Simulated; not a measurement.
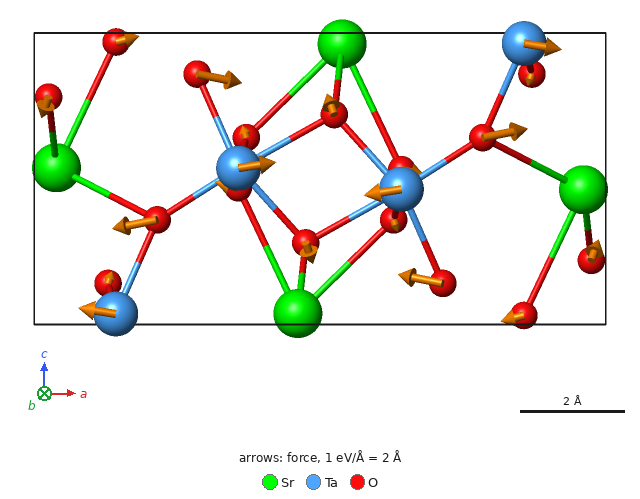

Starting geometry of a crystal of SrTa2O6 (set up in Pnma) with the computed forces as orange arrows. Style: ball-and-stick. Shown: the cell of the calculation, along the b axis.

Computed with DFT, PBE, plane-wave PAW, default files, scalar-relativistic. Settings: plane-wave cutoff 420 eV; k-point mesh 2 × 3 × 4; occupations fermi dirac; smearing width 0.02 eV; no spin polarisation; atoms relaxed in a fixed cell; force threshold 0.02 eV/Å; at most 60 steps.

Q: What follows when this structure is relaxed?

A: It isn't relaxed: the largest force vector, on O atoms, is 0.48 eV/Å. The final displacements follow the starting forces only in part (cosine between the two patterns 0.57). Over 4 accepted moves (5 points after the start) the energy falls by 97.8 meV per cell of the calculation. The largest force component goes from 0.44 to 0.0055 eV/Å. The line search rejected the trial step at point 3 of the run, counted from 0. The largest moves, 0.052 Å, are those of O atoms. Largest moves by element: O 0.052 Å, Sr 0.008 Å, Ta 0.005 Å. The cell doesn't change. Among the contacts that change: O–Sr 2.671 → 2.630 Å, O–Ta 1.889 → 1.910 Å, O–Sr 2.558 → 2.573 Å, O–Sr 2.583 → 2.571 Å. Among the angles between lasting bonds that change: Ta–O–Ta 139.8° → 137.6°. The space group stays Pnma (No. 62). The run took 2.1 min on 1 thread of AMD EPYC 9R45 (Zen 5) (shared host), peak memory 1.4 GiB.
